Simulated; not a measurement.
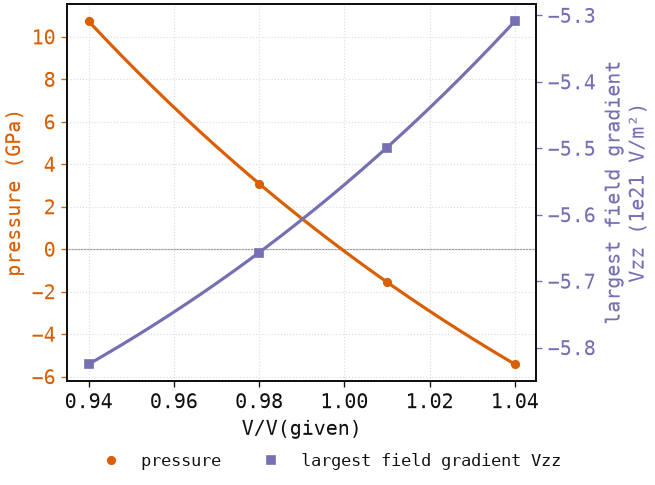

The picture above shows the pressure and largest field gradient Vzz against V/V(given) for SbPt, space group P6_3/mmc (No. 194).

The given structure:
```xyz
4
Lattice="4.1300 0.0000 0.0000 -2.0650 3.5767 0.0000 0.0000 0.0000 5.4720" Properties=species:S:1:pos:R:3 pbc="T T T"
Sb    0.0000    2.3845    1.3680
Sb    2.0650    1.1922    4.1040
Pt    0.0000    0.0000    0.0000
Pt    0.0000    0.0000    2.7360
```

Method: periodic Kohn-Sham DFT of a crystal at fixed atoms, scaled to the stated factor times the given cell; pressure positive in compression. Level: LDA.

method frozen-core PAW; relativity scalar; k mesh 11×11×8; occupations Fermi–Dirac; smearing width 0.08 eV; wave cutoff 420 eV; PAW set soft_2.

V(given) is 20.21 Å³/atom.

> Read off the course of the pressure.

It falls from 10.7 GPa at V/V(given) 0.94 to −5.4 GPa at 1.04, and changes sign near 1.00.

> Read off the course of the largest field gradient Vzz.

It rises from −5.825 1e21 V/m² at V/V(given) 0.94 to −5.309 1e21 V/m² at 1.04.

Caveats: PAW files made with PBE; field gradient without spin-orbit coupling on heavy atoms; no gap: field gradients move with the k mesh; no spin-orbit coupling on heavy atoms; the atomic fractions, and in a volume scan the shape, are frozen while scaling, which makes layered, chain and framework solids too stiff.

Timing: 4 timed runs behind this (inputs of 4 atoms) took 14 to 16 s of wall time each, on one thread of Arm Neoverse V1. Launch command: `dft run input.yaml --threads 1 --pin off --max-ram 4096MiB --backend cpu --events-out ev --progress --plain --runs-dir out`. The hosts were shared, so the times are rough. The program was a development build.
